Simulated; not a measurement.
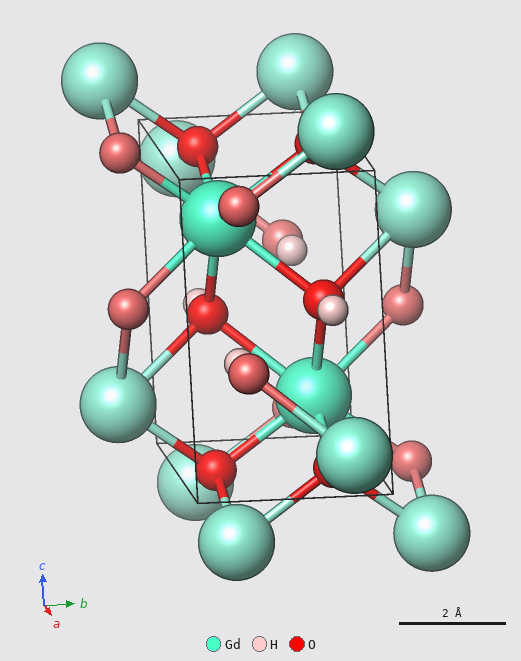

The image is a ball-and-stick drawing of a crystal, viewed slightly off an axis. The parallelepiped is the conventional unit cell. Bonds that leave the box are completed with the atoms at their other ends, in fainter colours.

Bond cut-offs: Gd–O up to 2.99 Å, H–O up to 1.27 Å (cut-off distances).

The composition is GdHO2.

> What is the coordination of H?

One O at about 1.0 Å.

> What surrounds each Gd atom?

Seven O at about 2.3 to 2.5 Å.

> What is the topology of the bonding, in broad terms?

The bonds build a three-dimensional framework.

The model was built from a structure listed in the Materials Project. Earlier steps of the study, as a rule a relaxation of our own, may have changed the cell and positions, so they can lie some per cent off the listed ones. A calculation with the program used it as input.

Timing: the run behind this (8 atoms in its input, 2 SCF iterations) took 8.6 s of wall time on 8 threads of Intel Xeon Platinum 8488C (Sapphire Rapids), with a peak memory of 1.1 GiB. The host was shared, and the program was a development build.
